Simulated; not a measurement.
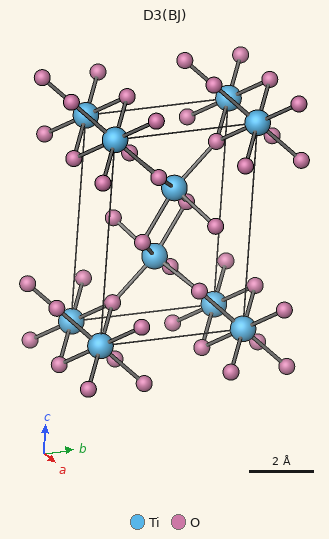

Crystalline TiO₂ (set up in P1), relaxed (cell and atoms) with several dispersion corrections. The picture shows the result with D3(BJ). Style: ball-and-stick. Shown: the cell of the calculation, slightly off an axis.

Computed with an electronic-structure code: PBE, built-in PAW. Set-up: plane-wave cutoff 420 eV; k-point mesh 9 × 6 × 4; occupations fermi-dirac; smearing width 0.05 eV; no spin polarisation; cell and atoms relaxed; force threshold 0.01 eV/Å.

| dispersion correction | volume (Å³/atom) | a (Å) | b (Å) | c (Å) |
| --- | --- | --- | --- | --- |
| D3(BJ) | 10.970 | 2.964 | 4.692 | 7.255 |
| none | 11.262 | 2.979 | 4.777 | 7.280 |
| D4 | 10.995 | 2.965 | 4.703 | 7.253 |
| D3(BJ)-ATM | ? | ? | ? | ? |

Question: One row is withheld. What does the calculation give there?

Answer: With D3(BJ)-ATM the volume falls between D4 (10.995) and none (11.262). The calculation gives 11.003 Å³/atom (a = 2.966 Å, b = 4.699 Å, c = 7.263 Å). In order of volume: D3(BJ) < D4 < D3(BJ)-ATM < none; the spread is 2.7 %.

Run times: 4 timed runs behind this (inputs of 9 atoms) took 65 s to 4.7 min of wall time each, on 4 threads of Arm Neoverse V2. Of these: PBE+D3(BJ) cell relaxation, 65 s; PBE+D4 cell relaxation, 65 s; PBE cell relaxation, 4.7 min. This isn't a like-for-like benchmark. The hosts were shared, so the times are rough. The program was a development build.
